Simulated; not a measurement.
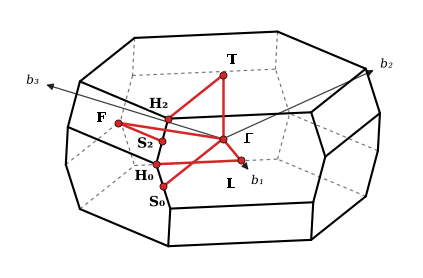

Crystal: AgPt, the geometry relaxed with the program, DFT PBE, scalar-relativistic, plane waves, PAW. The first Brillouin zone and its special points. The drawing is computed from the coordinates (standard cell, symmetry found to 0.002 Å).

Space group R-3m (No. 166, hexagonal axes); a = 2.814 Å, b = 2.814 Å, c = 14.365 Å, α = 90.00°, β = 90.00°, γ = 120.00°.

Labels and path follow the convention of Hinuma et al. (2017), as computed by seekpath; the arrows show the directions of the reciprocal primitive vectors b₁, b₂, b₃, in which coordinates are given; lengths include the factor 2π.

List the special points with their coordinates and distances from Γ.

| point | k₁ | k₂ | k₃ | length of k (1/Å) |
| --- | --- | --- | --- | --- |
| Γ | 0 | 0 | 0 | 0.000 |
| T | 1/2 | 1/2 | 1/2 | 0.656 |
| L | 1/2 | 0 | 0 | 1.307 |
| F | 1/2 | 0 | 1/2 | 1.361 |
| S₀ | 0.343 | −0.343 | 0 | 1.531 |
| S₂ | 0.657 | 0 | 0.343 | 1.531 |
| H₀ | 1/2 | −0.186 | 0.186 | 1.549 |
| H₂ | 0.814 | 0.186 | 1/2 | 1.549 |

What is the zone's volume?

(2π)³ over the primitive cell's volume of 32.85 Å³: 7.55 Å⁻³.

A run of the PBE cell relaxation behind this (2 atoms in its input) took 95 s of wall time on one thread of Intel Xeon Platinum 8259CL (Skylake/Cascade Lake), with a peak memory of 0.66 GiB. Command: `dft run input.yaml --threads 1 --pin off --max-ram 2560MiB --backend cpu --events-out ev --progress --plain --runs-dir out`. The host was shared, and the program was a development build.
